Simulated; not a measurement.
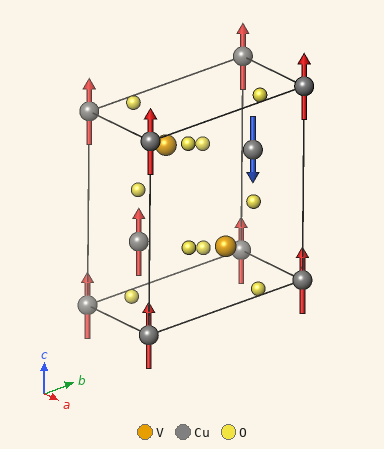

Shown here is a spheres-only view of the crystal, taken slightly off an axis. Thin lines show the simulation cell, with boundary atoms drawn in all their periodic places. Arrows are the site magnetic moments above 0.25 μB (those induced on non-metal atoms are left out); longer means larger, and red and blue are up and down (without spin-orbit coupling the axis itself is arbitrary).

This is one of several states within 2 meV/atom of each other for V2Cu3O8. Level of theory and settings: unnamed code, DFT, PAW plane waves, PBE+U, a kinetic-energy cutoff of 420 eV, Brillouin-zone sampling on a 4×4×3 mesh, Fermi-Dirac smearing of 0.1 eV, U = 3.72 eV and J = 0.55 eV on Cu d, U = 5.91 eV and J = 0.49 eV on V d, collinear spins.

> Characterise the magnetic order.

Ferrimagnetic (within this cell). Site moments: 2 Cu +0.6 μB and 1 Cu −0.6 μB. The net spin moment of the whole cell is 1.0 μB, including what lies between the atoms and on sites without an arrow.

The geometry is that of a structure as deposited in the Crystallography Open Database, scaled to 101.8 % of the listed volume, without relaxation. It went into a calculation with the program.

Timing: the run behind this (13 atoms in its input) needed 2.4 min of wall time on 2 threads (processor not recorded). The program was a development build.
